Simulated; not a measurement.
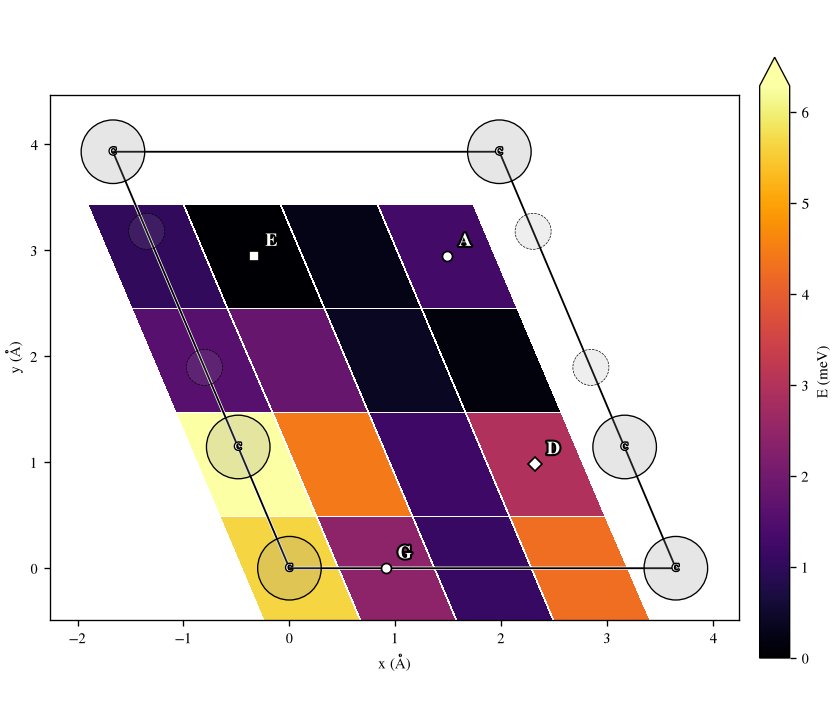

CO on a C(110) slab cut from the R-3m phase, its upper half relaxed before the scan (40 atoms of substrate and one adsorbate in a 2 × 2 cell). CO (O end down) is moved over the surface cell at a fixed height above a rigid substrate; the origin of the map has the adsorbate above C33; the height is held at 3.60 Å. Places are given modulo a cell vector. The map is drawn in real space over the plane of the surface. The scan uses a 4 × 4 grid. Places are given in fractions of the 1 × 1 surface cell. All energies are given in meV relative to the lowest grid point. At a fixed height the lowest place need not be the adsorption site. Level of theory: DFT PBE+D3(BJ), scalar-relativistic, plane waves, PAW. Settings: cutoff 420 eV, k-mesh 4×4×1, gaussian smearing 0.05 eV, no spin polarisation.

Drawn: one coloured cell a grid point, labelled circles for the atoms of the top layer and small ones for the second layer, the outline of one cell of the plane, one colour for all values above the top of the scale, lettered points.

Question: Is A the lowest point of the computed grid?

Answer: No. A lies 1.28 meV above the lowest grid point, which is at (1/4, 3/4) of the cell vectors.

Question: Rank the lettered points by energy, lowest first.

Answer: E (0.00 meV), A (1.28 meV), G (2.42 meV), D (2.97 meV).

PAW datasets: the set soft_1.

A run of the calculation behind this (42 atoms in its input) took 14 min of wall time on 4 threads of Intel Xeon Platinum 8259CL (Skylake/Cascade Lake). Command: `dft run input.yaml --threads 4 --pin off --max-ram 12288MiB --backend cpu --events-out ev --progress --plain --runs-dir out`. The host was shared with other jobs. The program was a development build.
